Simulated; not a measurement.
# GaN: single-point calculation

GaN (slab, 8 atoms in the cell), computed with DFT, PBEsol, plane waves, PAW, no spin polarisation.

The structure derives from an entry of the Crystallography Open Database. Figures and captions count atoms from 1; the log counts them from 0 in places.

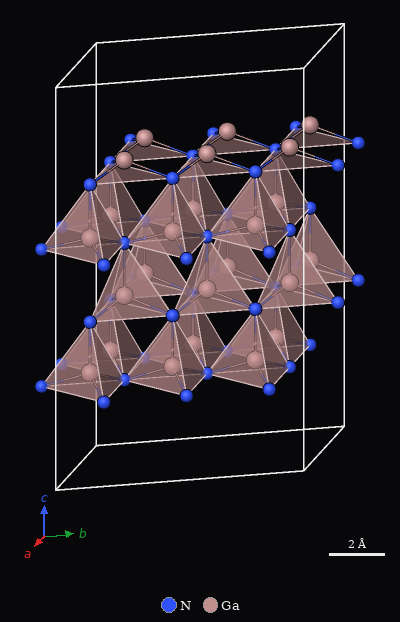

**Figure 1.** The structure (polyhedral view of the 2 × 3 repeat of the cell, with the vacuum cut short, seen slightly off an axis; polyhedra are completed across the faces of the cell). An atom can appear more than once, as a periodic image.

Summary

- outcome: converged
- electrons treated: 72
- free energy: −16487.8232 eV
- Fermi energy: 0.945 eV
- gap on the k-point mesh: none (metallic)
- largest force (length of the vector): 2.376 eV/Å
- hardware: 4 threads of Intel Xeon (Sapphire Rapids), 192 GiB of memory available, shared host
- wall time: 25 s (CPU time 87 s)
- peak memory: 0.69 GiB

Notes

Settings noted for this run: scf.initial_density.chi_scale set to 0.1; scf.algorithm set to direct_min.

Input file
```yaml
crystal:
  lattice:
    - [3.1825784893, 0.0, 0.0]
    - [-1.5912892447, 2.7561938213, 0.0]
    - [0.0, 0.0, 25.4179595791]
  atoms:
    - { symbol: "N", position: [0.3333333333, 0.6666666667, 0.3344092186] }
    - { symbol: Ga, position: [0.6666666667, 0.3333333333, 0.3595812022] }
    - { symbol: "N", position: [0.6666666667, 0.3333333333, 0.4364124116] }
    - { symbol: Ga, position: [0.3333333333, 0.6666666667, 0.4615843953] }
    - { symbol: "N", position: [0.3333333333, 0.6666666667, 0.5410116146] }
    - { symbol: Ga, position: [0.6666666667, 0.3333333333, 0.5627950796] }
    - { symbol: "N", position: [0.6666666667, 0.3333333333, 0.6434828067] }
    - { symbol: Ga, position: [0.3333333333, 0.6666666667, 0.6658294628] }
basis:
  ecutwfc: 420
kpoints:
  mp_grid: { grid: [9, 9, 1] }
hamiltonian:
  xc: pbesol
scf:
  occupations: { method: gaussian, width: 0.05 }
  initial_density: { chi_scale: 0.1 }
  algorithm: direct_min
output:
  forces: true
  eigenvalues: true
efield:
  axis: 3
  dipole_correction: true
  ramp_width: 0.04
```

Command:
```bash
dft run input.yaml --threads 4 --pin off --max-ram 10240MiB --backend cpu --events-out ev --progress --plain --runs-dir out
```

Log
```
Engine: dft, x86_64-unknown-linux-gnu
Pseudopotentials: kind: paw
Pseudopotential: N, paw, valence charge 5, recommended cutoff 420 eV (normal), N.paw
Pseudopotential: Ga, paw, valence charge 13, recommended cutoff 420 eV (normal), Ga.paw
Functional definition: PBEsol
  exchange = pbesol_x
  correlation = pbesol_c
Crystal: 8 atoms, lattice volume = 222.961 Å³
Basis set: ecut = 420 eV, 4393 PW (Γ), exchange–correlation on 48×48×360 points (8 copies of the dense FFT grid, shifted against one another)
Bands: 44, of which v1, the nominal top of the filled ones, is band 36 counted from 1 (35 counted from 0)
Symmetry: 6 space group operations
Space group: P3m1 (ITA 156), of the structure as read, at distance tolerance 6.1e-5 Å
k-points: 12 of 81 (time reversal used)
Non-local potential: N, projectors of the file, l = 0: 2, l = 1: 2, l = 2: 1
Non-local potential: Ga, projectors of the file, l = 0: 2, l = 1: 2, l = 2: 3, l = 3: 1
PAW form: soft (Blöchl's): semilocal exchange-correlation on the pseudo side does not see the compensation charge
PAW frozen core: N, regenerated for the run's functional, and the local potential with it (the file was generated under x = pbe(κ = 0.804, μ = 0.2195149727645171), c = pbe(β = 0.06672455060314922))
PAW frozen core: Ga, regenerated for the run's functional, and the local potential with it (the file was generated under x = pbe(κ = 0.804, μ = 0.2195149727645171), c = pbe(β = 0.06672455060314922))
PAW one-centre angular grid: N, 110 points (default); XC on 64 Gauss nodes
PAW one-centre angular grid: Ga, 590 points (default); XC on 64 Gauss nodes
Initial density: superposition of atomic densities (chi_scale 0.1, normalization cell, long waves kept whole (reshape's long-wave potential 2.13 eV rms))
Initial wavefunctions: pseudopotential atomic-orbital guess
Functional: x = pbesol(κ = 0.804, μ = 0.12345679012345678), c = pbesol(β = 0.046)
SCF iter   1: F=—  HF=-16501.668081 eV  |F-HF|=—  |Δ(HF+E_count)|=         —  Δρ=1.17e-1  dr2=5.99e2  ethr=1.00e-1  p=0.611 e·Å  D=4.96e-1 V/Å  ΔV_dip=-12.61 eV  dr2_dipole=3.58e2  V_vac-E_F(+/−)=0.00/12.61 eV  ⟨swp⟩=7.2  Hψ=1628  notcnv=0
efield: sawtooth ramp at fractional position 0.9801 (placed from the atoms, in the widest stretch of the axis that holds none; the zero of the levels goes with the place), width 0.0400; the density the first Hamiltonian is built on has a dipole p = 0.611 e·Å; the dipole correction subtracts the counter field D = 4.96e-1 V/Å, which shifts the + side's vacuum level by -12.61 eV against the − side's; the planar-averaged density in the ramp window peaks in size at 1.6e-5 e/Å³
preconditioner: auto → LDOS  [insulator: Δε(μ)=0.165 eV  Ē_g=15.241 eV  σ=0.050 eV  W_gap=0.67  n_scr=18 (ndim 8)  ℏωp=21.1 eV  f_vac=0.540  D(μ)=1.52/eV (n_scr^D=8)  ε∞_Penn≈2.9  β→1.0]
SCF iter   2: F=—  HF=-16505.138336 eV  |F-HF|=—  |Δ(HF+E_count)|=    3.47e0  Δρ=1.19e-1  dr2=2.99e2  ethr=1.00e-1  p=-0.075 e·Å  D=-6.10e-2 V/Å  ΔV_dip=1.55 eV  dr2_dipole=6.62e1  V_vac-E_F(+/−)=4.78/3.24 eV  ⟨swp⟩=5.7  Hψ=1304  notcnv=0  defer=10
SCF iter   3: F=—  HF=-16490.700057 eV  |F-HF|=—  |Δ(HF+E_count)|=    1.44e1  Δρ=6.96e-2  dr2=1.50e2  ethr=1.00e-1  p=0.219 e·Å  D=1.78e-1 V/Å  ΔV_dip=-4.52 eV  dr2_dipole=7.28e1  V_vac-E_F(+/−)=3.72/8.24 eV  ⟨swp⟩=5.5  Hψ=1326  notcnv=0  defer=20
SCF iter   4: F=—  HF=-16487.900860 eV  |F-HF|=—  |Δ(HF+E_count)|=    2.80e0  Δρ=2.26e-2  dr2=1.58e1  ethr=1.00e-1  p=0.211 e·Å  D=1.71e-1 V/Å  ΔV_dip=-4.36 eV  dr2_dipole=9.83e0  V_vac-E_F(+/−)=3.44/7.80 eV  ⟨swp⟩=3.3  Hψ=1083  notcnv=0  defer=8
iter 5 solved again at ethr=2.70e-5 eV; its pass at ethr=2.19e-2 eV (dr2=1.94e-2 eV) is discarded
SCF iter   5: F=—  HF=-16487.826195 eV  |F-HF|=—  |Δ(HF+E_count)|=   7.47e-2  Δρ=1.67e-3  dr2=2.71e-2  ethr=2.70e-5  p=0.180 e·Å  D=1.46e-1 V/Å  ΔV_dip=-3.70 eV  dr2_dipole=6.20e-3  V_vac-E_F(+/−)=3.98/7.69 eV  ⟨swp⟩=7.8  Hψ=2885  notcnv=0  defer=5
SCF iter   6: F=—  HF=-16487.823128 eV  |F-HF|=—  |Δ(HF+E_count)|=   3.07e-3  Δρ=1.63e-4  dr2=2.00e-4  ethr=2.70e-5  p=0.182 e·Å  D=1.47e-1 V/Å  ΔV_dip=-3.75 eV  dr2_dipole=9.86e-5  V_vac-E_F(+/−)=3.94/7.69 eV  ⟨swp⟩=4.5  Hψ=1138  notcnv=0  defer=30
SCF iter   7: F=—  HF=-16487.823160 eV  |F-HF|=—  |Δ(HF+E_count)|=   3.18e-5  Δρ=5.72e-5  dr2=1.38e-5  ethr=2.78e-7  p=0.182 e·Å  D=1.48e-1 V/Å  ΔV_dip=-3.75 eV  dr2_dipole=1.46e-7  V_vac-E_F(+/−)=3.94/7.70 eV  ⟨swp⟩=4.3  Hψ=1625  notcnv=0  defer=4
SCF iter   8: F=—  HF=-16487.823157 eV  |F-HF|=—  |Δ(HF+E_count)|=   3.29e-6  Δρ=9.88e-6  dr2=2.50e-7  ethr=1.91e-8  p=0.182 e·Å  D=1.47e-1 V/Å  ΔV_dip=-3.75 eV  dr2_dipole=1.96e-8  V_vac-E_F(+/−)=3.95/7.69 eV  ⟨swp⟩=3.2  Hψ=1037  notcnv=0  defer=2
SCF iter   9: F=-16487.823157 eV  HF=-16487.823157 eV  |F-HF|=3.19e-8  |Δ(HF+E_count)|=   2.98e-8  Δρ=2.72e-6  dr2=2.46e-8  ethr=3.47e-10  p=0.182 e·Å  D=1.47e-1 V/Å  ΔV_dip=-3.75 eV  dr2_dipole=2.73e-13  V_vac-E_F(+/−)=3.95/7.69 eV  ⟨swp⟩=4.1  Hψ=1760  notcnv=0
SCF 1 converged in 9 iterations: F = -16487.823157 eV  dr2 = 2.46e-8
  Residual-converged pass: ⟨swp⟩=3.3  Hψ=1114  notcnv=0  max |occ|·‖R‖ = 6.5e-6 eV (tolerance 6.7e-6 eV)  dr2=2.50e-8  dr2_onsite=1.59e-8  max |Δocc| = 2.2e-10
  greatest PAW one-centre occupation: 0.996 electrons in one spin orbital (limit 2), on the Ga atom at site 3 (counted from 0), in its partial waves of l = 2
SCF converged after 9 iterations
Stability not checked: this state was not tested for a lower state beside it, because a direct minimisation reached the state, and no test of it is asked (direct_minimisation; see scf.lower_state_search)
Free energy (F): -16487.823157 eV
Harris-Foulkes:  -16487.823157 eV  (|F-HF|=3.19e-8)
Internal energy: -16487.812777 eV  (E = F + TS)
E sigma→0 (E₀):  -16487.817967 eV
Entropy (-TS):   -0.010380 eV (-1.297 meV/atom)
Fermi energy:    0.944503 eV
Dipole field:    D = 0.147482 V/Å  (p = 0.181722 e·Å, saw-weighted, corrected)
Work function:   Φ+ = 3.9458 eV   Φ− = 7.6945 eV
Levels:          The Fermi level and band energies are counted from a zero that moves with the ramp; work functions are not
--- Per-component energies (eV) ---
  E_band       = -725.376345
  E_kinetic    = 980.788999
  E_local      = -89092.800789  (includes V_loc(G=0)·N_el)
  E_nonlocal   = 1901.018175
  E_hartree    = 43881.351374
  E_xc         = -508.056429
  E_vxc        = -531.642951  (∫ρ·V_xc dr)
  E_paw        = -8300.946888  (= ΣΔE_a)
  E_vpaw       = -1743.925925  (= ΣTr[D̂ρ^β])
  E_aug_tail   = 0.000103  (compensation charges beyond the density's cutoff)
  E_efield     = 0.013400  (sawtooth field / dipole correction)
  E_vefield    = -1.529879  (∫n·V_field dr)
  E_ewald      = 34647.254971
  E_core_change = 3.564307  (= ΣΔE_core)
  E_smearing   = -0.010380  (= −TS)
  E_closure    = -0.000000  (closes the sum)
  Σ components = -16487.823157   (vs F -16487.823157, Δ=0.00e0)
--- Forces (eV/Å), atoms counted from 1 ---
  atom   1  N      0.00000000    -0.00000000     1.59799326
  atom   2  Ga     0.00000000     0.00000000    -2.37606567
  atom   3  N      0.00000000     0.00000000     1.65259092
  atom   4  Ga    -0.00000000    -0.00000000    -0.86378928
  atom   5  N     -0.00000000    -0.00000000    -0.01030670
  atom   6  Ga     0.00000000     0.00000000     0.00010502
  atom   7  N      0.00000000     0.00000000     0.00918187
  atom   8  Ga    -0.00000000    -0.00000000    -0.00964672
  max |Σ_I F_I| component: 6.27e-5 eV/Å
--- Band table (eV; the first three rows and the last of 12) ---
  k-point 0: bands = ["-16.9117", "-16.2603", "-15.1616", "-14.9974", "-14.9974", "-14.7826", "-14.7826", "-14.7242", "-14.3300", "-14.3300", "-14.0615", "-14.0615", "-13.7803", "-13.3914", "-13.3448", "-13.3448", "-13.1074", "-13.1074", "-12.8207", "-12.0299", "-12.0299", "-11.7752", "-11.7752", "-11.1528", "-7.0123", "-4.9734", "-2.7871", "-2.0088", "-2.0088", "-1.2933", "-1.2933", "-0.3113", "-0.2211", "-0.2211", "0.7493", "1.4279", "1.4279", "2.7279", "3.2323", "3.9930", "4.8761", "5.5503", "6.3466", "7.8162"]
  k-point 1: bands = ["-16.8201", "-16.1856", "-15.0857", "-15.0003", "-14.9784", "-14.8001", "-14.7785", "-14.6561", "-14.3100", "-14.3064", "-14.0852", "-14.0611", "-13.7139", "-13.3287", "-13.3237", "-13.3200", "-13.1285", "-13.1069", "-12.7515", "-12.0084", "-12.0077", "-11.7923", "-11.7757", "-11.0639", "-6.8522", "-4.9159", "-3.1611", "-2.5412", "-2.2311", "-2.0241", "-1.4884", "-1.1611", "-0.4107", "0.2217", "0.6208", "0.8224", "1.2492", "3.1765", "3.8418", "4.6030", "5.1199", "6.1129", "6.5159", "7.4556"]
  k-point 2: bands = ["-16.6147", "-16.0110", "-14.9844", "-14.9387", "-14.9141", "-14.8234", "-14.7585", "-14.4984", "-14.2509", "-14.2134", "-14.1055", "-14.0546", "-13.5539", "-13.2750", "-13.2381", "-13.1869", "-13.1362", "-13.0998", "-12.5693", "-11.9548", "-11.9144", "-11.8147", "-11.7727", "-10.7985", "-6.4615", "-5.2219", "-4.3380", "-3.6836", "-2.8284", "-2.7444", "-2.1465", "-1.9488", "-0.8573", "-0.7518", "0.7073", "0.8114", "0.8252", "3.7812", "4.7040", "5.3444", "5.6040", "6.6201", "6.8042", "7.0313"]
  k-point 11: bands = ["-16.3177", "-15.7132", "-14.9445", "-14.8762", "-14.8311", "-14.7286", "-14.6496", "-14.2417", "-14.2194", "-14.1427", "-14.0592", "-13.3417", "-13.2633", "-13.1805", "-13.1062", "-13.0407", "-12.7397", "-12.1876", "-12.0628", "-11.9259", "-11.8512", "-11.7901", "-10.9601", "-9.6817", "-7.1863", "-6.7717", "-6.0630", "-5.6115", "-4.9919", "-4.2664", "-3.8551", "-3.3130", "-2.6876", "-2.0128", "-1.3566", "0.9738", "1.8891", "4.6531", "5.7160", "5.9383", "6.4146", "7.0607", "7.4133", "8.0988"]
```

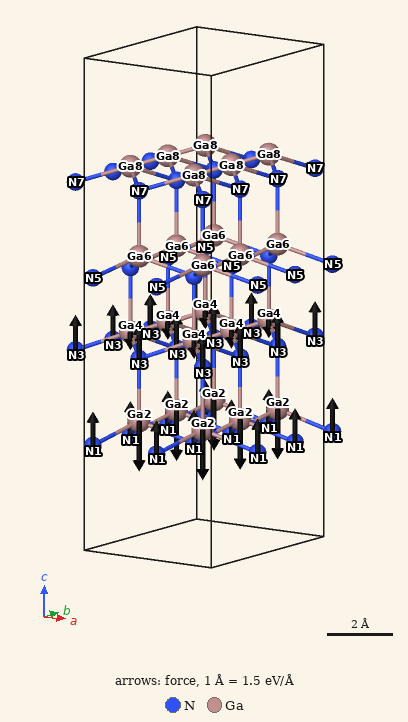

**Figure 2.** Forces on the atoms as black arrows (ball-and-stick view of the 2 × 3 repeat of the cell, with the vacuum cut short, seen slightly off an axis; bonded neighbours outside the cell are drawn too; atoms are numbered from 1 in the order of the input); the smallest are left out. The largest act on Ga2 (2.38 eV/Å); N3 (1.65 eV/Å); N1 (1.60 eV/Å); Ga4 (0.86 eV/Å). The geometry is not a stationary point of this energy.
